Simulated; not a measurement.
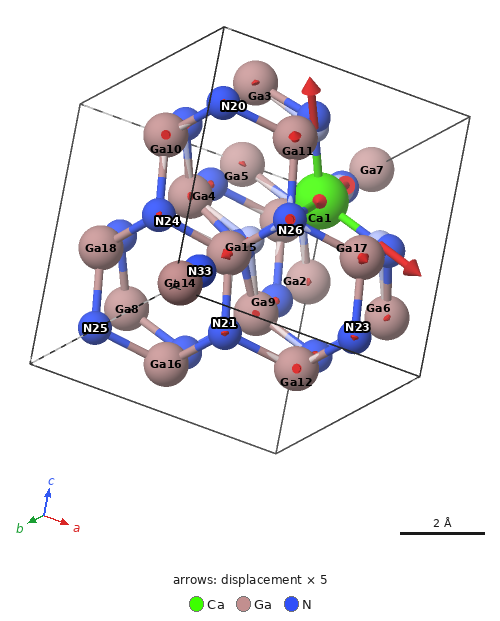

A relaxation of a defect cell of composition CaGa17N18. The starting structure is drawn faded, the final one solid; red arrows show the displacements, magnified 5 times.

A ball-and-stick model of the cell of the calculation (origin shifted), seen from a free direction.

All numbers below come from DFT PBEsol, scalar-relativistic, plane waves, PAW. (plane-wave cutoff 420 eV; k-point mesh 2 × 2 × 2; occupations gaussian; smearing width 0.02 eV; mesh shifted by (0.5, 0.5, 0.5); collinear spin; atoms relaxed in a fixed cell; force threshold 0.03 eV/Å; at most 40 steps)

> Describe the change and its energy.

The largest moves, 0.28 Å, are those of N atoms. By element the largest moves are N 0.28 Å, Ca 0.08 Å, Ga 0.06 Å. The cell doesn't change. Among the contacts that change: Ca–N 1.953 → 2.225 Å, Ca–N 1.946 → 2.202 Å, Ca–N 3.232 → 3.112 Å, Ga–N 1.946 → 1.890 Å. Bond angles that change, for instance: Ca–N–Ga 109.2° → 100.9°, N–Ga–N 109.8° → 101.5°, Ca–N–Ga 109.8° → 102.8°. The energy falls by 2.477 eV per cell of the calculation in 5 geometry steps. The largest force component goes from 5.1 to 0.0069 eV/Å. Cost: 90 s on 8 threads of Arm Neoverse V1 (shared host), peak memory 1.7 GiB.

Limits of the set-up: the k-point mesh is coarse for a cell with partly filled bands; the periodic images lie only 7.6 Å apart, so the values are limited by the cell's size.
